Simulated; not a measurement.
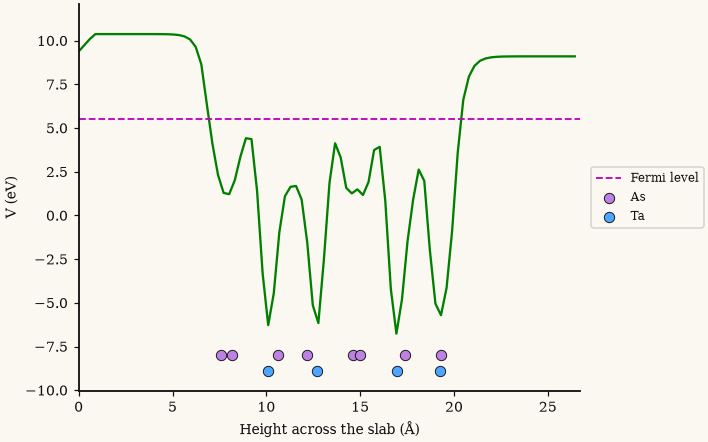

Plane-averaged electrostatic potential energy of an electron across the slab; circles at the bottom mark the heights of the atoms (positions after relaxation).

Calculation on a (001) slab cut from TaAs₂ (C2/m), ended by Ta above and As below, 12 atoms in the cell.

Level of theory: DFT PBE, scalar-relativistic, plane waves, PAW, no spin polarisation, 11×8×1 k mesh, 420 eV cutoff.

### Read off the work function of each face.

The work function is 3.58 eV at the right face and 4.85 eV at the left.

### How thick are slab and vacuum?

The outermost atoms are 11.7 Å apart, which leaves 15.0 Å of vacuum in a cell 26.7 Å high.

Spin-orbit coupling is left out, which matters for Ta.

The PBE relaxation behind this (12 atoms in its input) took 32 min on one thread of Intel Xeon Platinum 8259CL (Skylake/Cascade Lake), with a peak memory of 1.7 GiB. The host was shared, and the program was a development build.
